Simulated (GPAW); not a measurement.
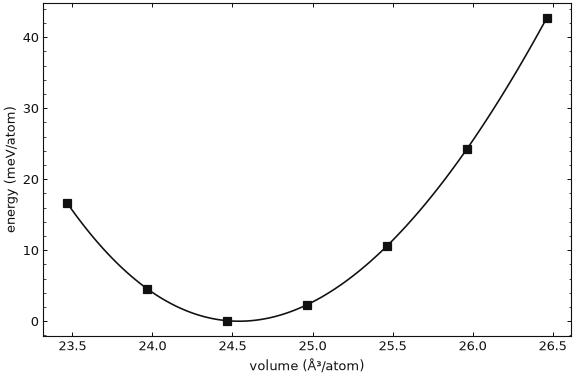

The picture above shows the energy against volume for Te₂Mo, space group P6_3/mmc (No. 194).

The given structure:
```
CELL_PARAMETERS angstrom
3.51820 0.00000 0.00000
-1.75910 3.04685 0.00000
0.00000 0.00000 13.97360
ATOMIC_POSITIONS crystal
Te 0.66667 0.33333 0.37900
Te 0.33333 0.66667 0.87900
Te 0.66667 0.33333 0.12100
Te 0.33333 0.66667 0.62100
Mo 0.66667 0.33333 0.75000
Mo 0.33333 0.66667 0.25000
```

Method: PAW DFT in plane waves, on a grid or in atomic orbitals, no spin polarisation; energies at scaled volumes of the given cell, shape and fractions fixed, counted from the fit's minimum, third-order Birch-Murnaghan fit (GPAW 26.7.0). Level: PBEsol.

k mesh 9×9×2; occupations Fermi–Dirac; smearing width 0.05 eV; potentials PAW data sets made by gpaw setup for the functional; wave cutoff 600 eV; program settings basis pw.

From this curve and the settings, what does the calculation give for the pressure at the same points?

The pressure falls from 5.15 GPa at volume 23.47 Å³/atom to −6.66 GPa at 26.46 Å³/atom, and changes sign near 24.54 Å³/atom.

| volume (Å³/atom) | pressure (GPa) |
| --- | --- |
| 23.47 | 5.15 |
| 23.97 | 2.59 |
| 24.47 | 0.30 |
| 24.96 | −1.75 |
| 25.46 | −3.58 |
| 25.96 | −5.21 |
| 26.46 | −6.66 |

Note: the atomic fractions, and in a volume scan the shape, are frozen while scaling, which makes layered, chain and framework solids too stiff.

Run time: the PBEsol equation of state behind this (6 atoms in its input) took 2.1 min of wall time on 4 MPI ranks of Intel Xeon 6975P-C (Granite Rapids). The host was shared with other jobs, which can slow a run.
